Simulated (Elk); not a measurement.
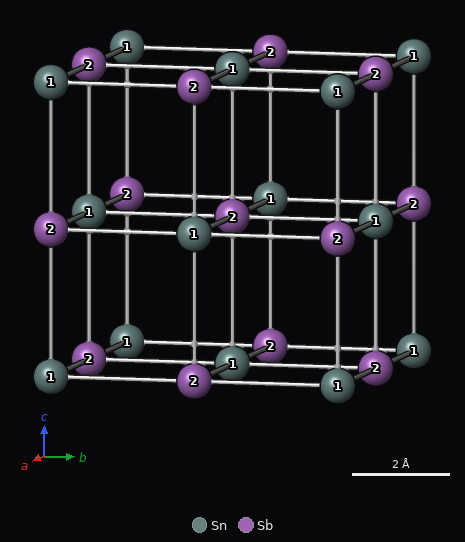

**Figure 1.** The structure (ball-and-stick view of the cell 4 times as large as that of the calculation, set on its symmetry axes, seen slightly off an axis; atoms are numbered from 1 in the order of the input).

Run report: SnSb, single-point calculation

System: SnSb (Fm-3m, 2 atoms in the cell).
Method: DFT, LDA (Perdew-Wang), all-electron APW+lo, Dirac cores, scalar-relativistic bands; ground state, no spin polarisation (Elk 11.2.3 (patched build)).

The structure derives from an entry of the Crystallography Open Database.

### Input (elk.in)
```
tasks
  0

xctype
  3

rgkmax
  7.5

gmaxvr
  14.0

lmaxapw
  9

lmaxo
  7

lmaxi
  2

nrmtscf
  1.5

lradstp
  4

nempty
  5

epspot
  1e-06

epsengy
  0.0001

maxscl
  150

swidth
  0.001

sppath
  './'

avec
  0.00000000000 5.79201057198 5.79201057198
  5.79201057198 0.00000000000 5.79201057198
  5.79201057198 5.79201057198 0.00000000000

atoms
  2
  'Sn.in'
  1
  0.000000000000 0.000000000000 0.000000000000   0.000 0.000 0.000
  'Sb.in'
  1
  0.500000000000 0.500000000000 0.500000000000   0.000 0.000 0.000

ngridk
  6 6 6
```

Hardware: 1 thread of Arm Neoverse V1, 112 GiB of memory available, shared host.

Launch command:
```bash
OMP_NUM_THREADS=1 elk
```

### Standard output
```
┌─────────────────────────────────┐
│ Elk code version 11.2.3 started │
└─────────────────────────────────┘

┌──────────────────┐
│ Current task : 0 │
└──────────────────┘

Warning(gndstate): core states of species 2 leak from the muffin-tin :   0.8016212997E-03

┌──────────────────┐
│ Elk code stopped │
└──────────────────┘
```

### INFO.OUT (set-up, first and last loops)
```
┌─────────────────────────┐
│ Elk code version 11.2.3 │
└─────────────────────────┘

All units are atomic (Hartree, Bohr, etc.)

┌─────────────────────────────────────────────────┐
│ Ground-state run starting from atomic densities │
└─────────────────────────────────────────────────┘

Lattice vectors :
   0.000000000       5.792010572       5.792010572
   5.792010572       0.000000000       5.792010572
   5.792010572       5.792010572       0.000000000

Reciprocal lattice vectors :
 -0.5424010565      0.5424010565      0.5424010565
  0.5424010565     -0.5424010565      0.5424010565
  0.5424010565      0.5424010565     -0.5424010565

Unit cell volume      :    388.6136341
Brillouin zone volume :   0.6382951900

Muffin-tin inner radius fraction :   0.1000000000E-01

Nuclei treated as point charges

Species : 1 (Sn)
 parameters loaded from : Sn.in
 name : tin
 nuclear charge    :   -50.00000000
 electronic charge :    50.00000000
 atomic mass :    216395.0922
 muffin-tin radius :    2.600000000
 number of radial points in muffin-tin :    897
 inner part over the whole radius :   0.9817710753E-02
 number on inner part of muffin-tin    :    645
 approximate nuclear radius :   0.8828114845E-04
 number of mesh points to nuclear radius :    336
 atomic positions (lattice), magnetic fields (Cartesian) :
  1 :   0.00000000  0.00000000  0.00000000    0.00000000  0.00000000  0.00000000

Species : 2 (Sb)
 parameters loaded from : Sb.in
 name : antimony
 nuclear charge    :   -51.00000000
 electronic charge :    51.00000000
 atomic mass :    221954.9021
 muffin-tin radius :    2.600000000
 number of radial points in muffin-tin :    897
 inner part over the whole radius :   0.9790406005E-02
 number on inner part of muffin-tin    :    645
 approximate nuclear radius :   0.8886795689E-04
 number of mesh points to nuclear radius :    337
 atomic positions (lattice), magnetic fields (Cartesian) :
  1 :   0.50000000  0.50000000  0.50000000    0.00000000  0.00000000  0.00000000

Total number of atoms per unit cell :    2
Total muffin-tin volume :    147.2443533
 ratio of muffin-tin to unit cell volume :   0.3788965192

Spin treatment :
 spin-unpolarised

Number of Bravais lattice symmetries :   48
Number of crystal symmetries         :   48
Crystal has inversion symmetry
Real symmetric eigensolver will be used

k-point grid :      6     6     6
k-point offset :    0.000000000       0.000000000       0.000000000
k-point set is reduced with full crystal symmetry group
Total number of k-points :       16

Muffin-tin radius times maximum |G+k| :    7.500000000
 using average radius
Maximum |G+k| for APW functions       :    2.884615385
Maximum (1/2)|G+k|²                   :    4.160502959
Maximum |G| for potential and density :    14.00000000
Constant for pseudocharge density :    9
 order of it for each species :   16  16
 order of it for pair densities of each species (exact exchange by exxq0 0: 17) :   11  11
Radial integration step length :    4

G-vector grid sizes :     40    40    40
Number of G-vectors :    18053

Maximum angular momentum used for
 APW functions            :    9
 outer part of muffin-tin :    7
 inner part of muffin-tin :    2

Total nuclear charge    :   -101.0000000
Total core charge       :    66.00000000
Total valence charge    :    35.00000000
Total excess charge     :    0.000000000
Total electronic charge :    101.0000000

Effective Wigner radius, rₛ :   0.9720815121

Number of empty states         :     10
Total number of valence states :     28
Total number of core states    :     66

Third-order local-orbitals added for an l without core states : T
Total number of local-orbitals :     32

Exchange-correlation functional :      3     0     0
 Perdew-Wang/Ceperley-Alder, Phys. Rev. B 45, 13244 (1992)
 gradient requirement :    0
 local density approximation (LDA)

Smearing type :    3
 Fermi-Dirac
Smearing width :   0.1000000000E-02
Effective electronic temperature (K) :    315.7750248

Mixing type :    3
 Broyden mixing, J. Phys. A: Math. Gen. 17, L317 (1984)

Kohn-Sham potential initialised from atomic data

┌──────────────────────────────┐
│ Self-consistent loop started │
└──────────────────────────────┘

┌─────────────────┐
│ Loop number : 1 │
└─────────────────┘

Energies :
 Fermi                       :     0.10336492151308
 sum of occupied eigenvalues :     -7660.2527731955
 electron kinetic            :      13329.188477717
 core electron kinetic       :      12944.398372150
 Coulomb                     :     -25656.491514614
 Coulomb potential           :     -20551.941570155
 nuclear-nuclear             :     -1249.3511015526
 electron-nuclear            :     -28286.744693681
 Hartree                     :      3879.6042806192
 Madelung                    :     -15380.520729536
 xc potential                :     -437.49968075677
 exchange                    :     -315.41703792141
 correlation                 :     -9.6798446343169
 electron entropic           :    -0.18272801756282E-03
 total energy                :     -12652.400102181

Charges :
 core                        :    66.00000000
 valence                     :    35.00000000
 interstitial                :    3.894959010
 muffin-tins (core leakage)
  species : 1 (Sn)
   atom 1                    :    48.05386452     (  0.6890636435E-04)
  species : 2 (Sb)
   atom 1                    :    49.05117647     (  0.8255969307E-03)
 total in muffin-tins        :    97.10504099
 total calculated charge     :    100.9988397
 total charge                :    101.0000000
 error                       :   0.1160305248E-02

[... loops left out ...]

┌──────────────────┐
│ Loop number : 15 │
└──────────────────┘

Energies :
 Fermi                       :     0.21168673659494
 sum of occupied eigenvalues :     -7651.2433054101
 electron kinetic            :      13331.569163891
 core electron kinetic       :      12945.164766470
 Coulomb                     :     -25658.331135085
 Coulomb potential           :     -20551.563778651
 nuclear-nuclear             :     -1249.3511015526
 electron-nuclear            :     -28290.801184913
 Hartree                     :      3881.8211513801
 Madelung                    :     -15382.549245759
 xc potential                :     -431.24869064982
 exchange                    :     -315.50082999051
 correlation                 :     -9.6817650685624
 electron entropic           :    -0.16281454078343E-03
 total energy                :     -12651.944729068

Charges :
 core                        :    66.00000000
 valence                     :    35.00000000
 interstitial                :    3.881264749
 muffin-tins (core leakage)
  species : 1 (Sn)
   atom 1                    :    48.10805996     (  0.6670293378E-04)
  species : 2 (Sb)
   atom 1                    :    49.01067529     (  0.8016212997E-03)
 total in muffin-tins        :    97.11873525
 total calculated charge     :    100.9988720
 total charge                :    101.0000000
 error                       :   0.1127987601E-02

┌──────────────────────────────┐
│ Self-consistent loop stopped │
└──────────────────────────────┘

Warning : core states of species 2 leak from the muffin-tin :   0.8016212997E-03

Wrote STATE.OUT
```

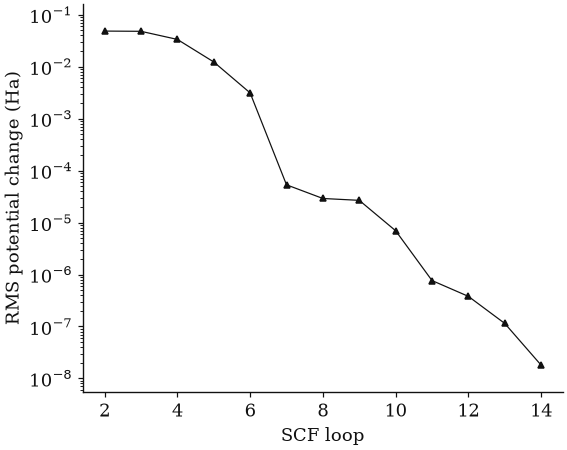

**Figure 2.** Convergence of the self-consistent field: RMS potential change against the SCF loop. The residual falls at every step.

### Results in brief

| quantity | value |
| --- | --- |
| outcome | converged |
| space group (tolerance 0.01 Å) | Fm-3m (225) |
| total energy | −12651.944729 hartree |
| Fermi energy | 0.211687 hartree |
| wall time | 9.1 s |
| peak memory | 0.07 GiB |

### Remarks

The program warns: core states of species 2 leak from the muffin-tin.
